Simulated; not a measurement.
System: CdI2-type TiS2, space group P-3m1 (No. 164), 3 atoms in the cell; a = 3.412 Å, c = 5.695 Å (hexagonal axes). A Hubbard U on Ti d is varied. PBEsol, all-electron LAPW, no spin polarisation, no spin-orbit coupling, 9×9×5 k mesh in the self-consistent step.

Q: How will the gap change from U = 0 to 8 eV?

A: At U = 0 eV there is no gap on the mesh; one opens between U = 0 and 2 eV and reaches 1.68 eV at U = 8 eV. For each eV of U it grows by 0.18 eV at first and by 0.34 eV at the end.

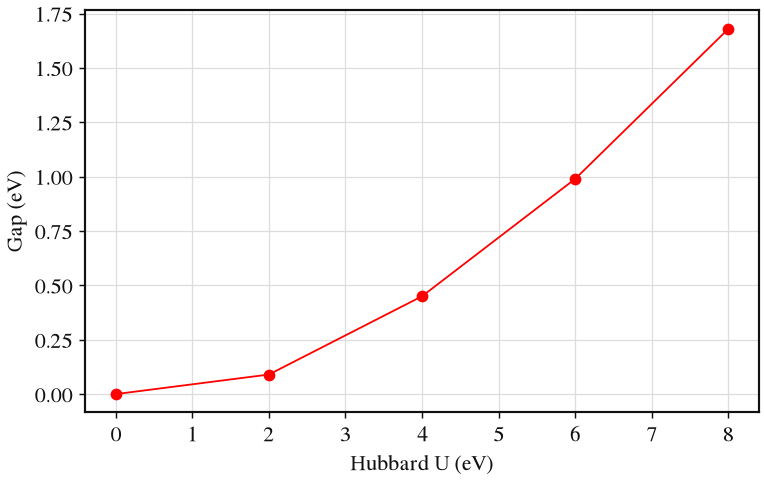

Band gap on the k mesh against U.

| U (eV) | gap (eV) |
| --- | --- |
| 0 | none |
| 2 | 0.09 |
| 4 | 0.45 |
| 6 | 0.99 |
| 8 | 1.68 |

U is the effective U less J, on atomic orbitals that reach past the spheres. An odd mesh through Γ misses points on the zone boundary, where band edges often lie. Gaps under 0.10 eV are within the smearing. The size of a U depends on the program's projectors, so values don't carry over to other programs.

Cost: 5 timed runs behind this (inputs of 3 atoms) took 8.3 to 12 s of wall time each (median 12 s), on 2 threads of Arm Neoverse V1. The hosts were shared, so the times are rough. The program was a development build.
